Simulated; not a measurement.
AlRu: several calculations on one system

**1. Relaxation**

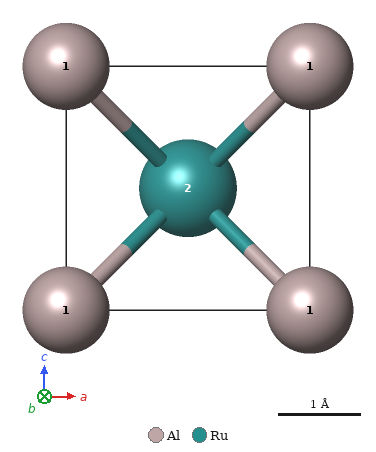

Crystalline AlRu (set up in Pm-3m), before the relaxation. The picture is a ball-and-stick view of the cell of the calculation, seen along the b axis.

The calculation used DFT PBEsol, scalar-relativistic, plane waves, PAW.

Input file:
```yaml
crystal:
  lattice:
    - [2.9916, 0.0, 0.0]
    - [0.0, 2.9916, 0.0]
    - [0.0, 0.0, 2.9916]
  atoms:
    - { symbol: Al, position: [0.0, 0.0, 0.0] }
    - { symbol: Ru, position: [0.5, 0.5, 0.5] }
basis:
  ecutwfc: 420
kpoints:
  mp_grid: { grid: [14, 14, 14] }
hamiltonian:
  xc: pbesol
scf:
  occupations: { method: gaussian, width: 0.1 }
output:
  forces: true
  stress: true
  eigenvalues: true
relax:
  adjacent_minimum: "off"
  f_tol: 0.005
  max_steps: 80
  cell: { stress_tol: 0.05 }
```

Launched with:
```bash
dft run input.yaml --threads 2 --pin off --max-ram 5120MiB --backend cpu --events-out ev --progress --plain --runs-dir out
```

What does the optimiser find from here?

Answer. The atoms keep their places relative to the cell (all moves are under 0.005 Å). The volume changes by −1.5 %, with a = b = c 2.992 → 2.976 Å (−0.5 %). Among the contacts that change: Al1–Ru2 2.591 → 2.578 Å. The space group stays Pm-3m (No. 221). Over 2 accepted moves (3 points after the start) the energy falls by 2.1 meV per atom. All forces vanish by symmetry, so only the cell relaxes. Pressure: −3.26 GPa at the start and −0.02 GPa at the end. The SCF was repeated once at an unchanged geometry on a basis and grid sized afresh for the cell, which shifted the energy by 0.1 meV per atom at most.

**2. Relaxation**

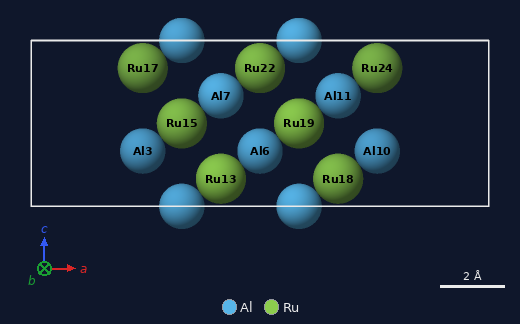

This is the input geometry for a relaxation of a wire of composition AlRu. Style: spheres-only. Shown: the cell of the calculation, with the vacuum cut short, along the b axis.

Case: wire along [1 1 1], 24 atoms a period.

Theory: DFT PBE, scalar-relativistic, plane waves, PAW.

Input file:
```yaml
crystal:
  lattice:
    - [16.4, 0.0, 0.0]
    - [0.0, 15.7, 0.0]
    - [0.0, 0.0, 5.2032273731]
  atoms:
    - { symbol: Al, position: [0.3504375057, 0.432350042, 0.0] }
    - { symbol: Al, position: [0.3504375057, 0.7029498739, 0.0] }
    - { symbol: Al, position: [0.2756562586, 0.567649958, 0.3333333333] }
    - { symbol: Al, position: [0.5747812471, 0.2970501261, 0.0] }
    - { symbol: Al, position: [0.5747812471, 0.567649958, 0.0] }
    - { symbol: Al, position: [0.5, 0.432350042, 0.3333333333] }
    - { symbol: Al, position: [0.4252187529, 0.2970501261, 0.6666666667] }
    - { symbol: Al, position: [0.5, 0.7029498739, 0.3333333333] }
    - { symbol: Al, position: [0.4252187529, 0.567649958, 0.6666666667] }
    - { symbol: Al, position: [0.7243437414, 0.567649958, 0.3333333333] }
    - { symbol: Al, position: [0.6495624943, 0.432350042, 0.6666666667] }
    - { symbol: Al, position: [0.6495624943, 0.7029498739, 0.6666666667] }
    - { symbol: Ru, position: [0.4252187529, 0.2970501261, 0.1666666667] }
    - { symbol: Ru, position: [0.4252187529, 0.567649958, 0.1666666667] }
    - { symbol: Ru, position: [0.3504375057, 0.432350042, 0.5] }
    - { symbol: Ru, position: [0.3504375057, 0.7029498739, 0.5] }
    - { symbol: Ru, position: [0.2756562586, 0.567649958, 0.8333333333] }
    - { symbol: Ru, position: [0.6495624943, 0.432350042, 0.1666666667] }
    - { symbol: Ru, position: [0.5747812471, 0.2970501261, 0.5] }
    - { symbol: Ru, position: [0.6495624943, 0.7029498739, 0.1666666667] }
    - { symbol: Ru, position: [0.5747812471, 0.567649958, 0.5] }
    - { symbol: Ru, position: [0.5, 0.432350042, 0.8333333333] }
    - { symbol: Ru, position: [0.5, 0.7029498739, 0.8333333333] }
    - { symbol: Ru, position: [0.7243437414, 0.567649958, 0.8333333333] }
basis:
  ecutwfc: 420
kpoints:
  mp_grid: { grid: [1, 1, 11] }
hamiltonian:
  xc: pbe
scf:
  occupations: { method: gaussian, width: 0.05 }
output:
  forces: true
  stress: true
  eigenvalues: true
  populations: true
  write_density: true
  write_potential: true
  elf: true
  volumetric_format: npy
relax:
  adjacent_minimum: "off"
  f_tol: 0.02
  max_steps: 45
  cell: { fix: [a, b, alpha, beta, gamma], stress_tol: 0.03 }
```

Run as
```bash
dft run input.yaml --threads 4 --pin off --max-ram 11264MiB --backend cpu --events-out ev --progress --plain --runs-dir out
```

### What does the optimiser find from here?

The largest moves relative to the centre of the atoms, 0.088 Å, are those of Ru13, Ru16, Ru17, Ru19, Ru20 and Ru24. Largest moves by element: Ru 0.088 Å, Al 0.079 Å. Along the periodic axis the drawn cell goes c 5.203 → 5.034 Å (−3.3 %). Near-neighbour distances that change, for instance: Ru14–Ru21 3.004 → 2.875 Å, Al10–Ru24 2.602 → 2.495 Å, Al10–Ru20 2.602 → 2.519 Å, Al10–Ru18 2.602 → 2.539 Å. Bond angles that change, for instance: Ru21–Al11–Ru22 70.5° → 67.3°, Ru19–Al11–Ru24 180.0° → 176.8°, Al1–Ru17–Al2 109.5° → 111.9°. The energy falls by 0.940 eV per cell of the calculation in 5 accepted moves (6 points after the start). The largest force component goes from 0.87 to 0.0035 eV/Å. At 1 point the geometry stayed and the basis and grid were re-selected for the new cell (energy shift of 4.2 meV per cell of the calculation at most each time).

The end point in the same view:

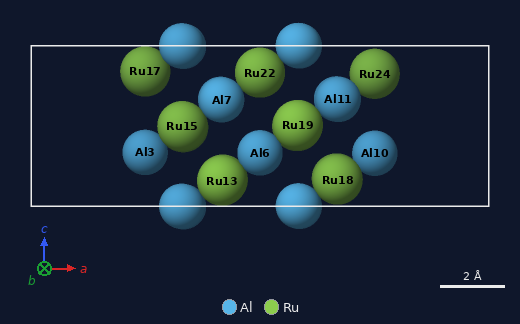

**3. Scan**

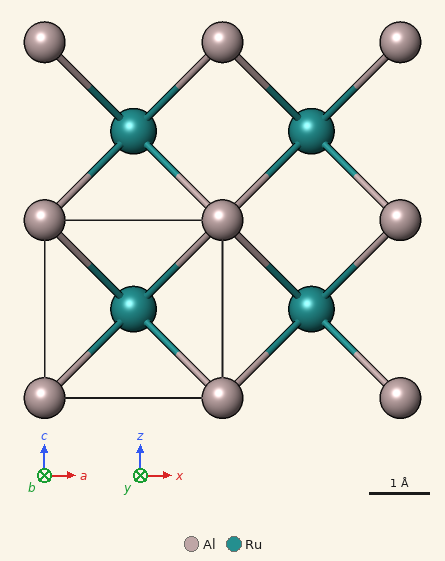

Solid AlRu (Pm-3m): the ratio of the cell's length along z to its lengths across, counted as 1 for the reference, is changed at fixed volume (a tetragonal or Bain path), with the atoms kept at their fractional coordinates. x, y and z are the Cartesian axes of the input. The picture shows the reference cell. A ball-and-stick model of the cell of the calculation, repeated 2 × 3 × 2 with one cell outlined, seen along the b axis.

Computed with an electronic-structure code, DFT PBEsol, scalar-relativistic, plane waves, PAW. Set-up: plane-wave cutoff 420 eV; k-point mesh 18 × 18 × 18; occupations gaussian; smearing width 0.15 eV; no spin polarisation. Energies (free energies at the smearing named) are counted from the cell as listed in its source, which wasn't relaxed.

```xyz
2
Lattice="2.9916 0.0000 0.0000 0.0000 2.9916 0.0000 0.0000 0.0000 2.9916" Properties=species:S:1:pos:R:3 pbc="T T T"
Al    0.0000    0.0000    0.0000
Ru    1.4958    1.4958    1.4958
```

Question: Give the energy at each point (the relative ratio: 0.650, 0.707, 0.780, 0.850, 0.920, 0.960, 1.000, 1.050, 1.100, 1.200, 1.300, 1.414, 1.500).

Answer:
| axial ratio over its reference value | ΔE (meV/atom) |
| --- | --- |
| 0.650 | 1148 |
| 0.707 | 732 |
| 0.780 | 372 |
| 0.850 | 148 |
| 0.920 | 36 |
| 0.960 | 8 |
| 1.000 | 0 |
| 1.050 | 11 |
| 1.100 | 42 |
| 1.200 | 144 |
| 1.300 | 250 |
| 1.414 | 345 |
| 1.500 | 431 |

The lowest computed point lies at the relative ratio 1.00 (0 meV/atom). At the ends of the scan the energy is 1148 meV/atom (0.65) and 431 meV/atom (1.50). The unrelaxed reference is under a pressure of −3.3 GPa. The distortion takes the space group from Pm-3m to P4/mmm. At the relative ratio 1.50 the cell of the drawing goes a 2.992 → 2.613 Å, b 2.992 → 2.613 Å, c 2.992 → 3.920 Å.

The computed profile:

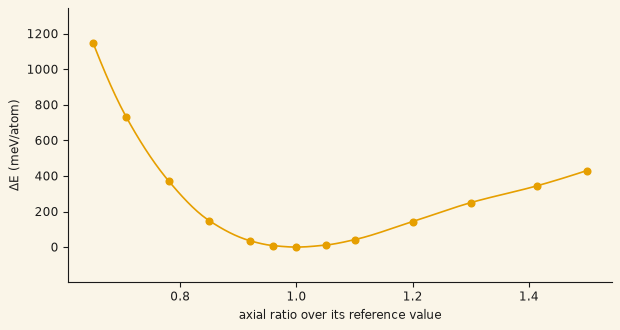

Time and hardware: one of the runs behind this, the PBE cell relaxation (24 atoms in its input), took 5.1 min on 4 threads of AMD EPYC 7R43 (Zen 3), with a peak memory of 3.8 GiB. The host was shared with other jobs. The program was a development build.
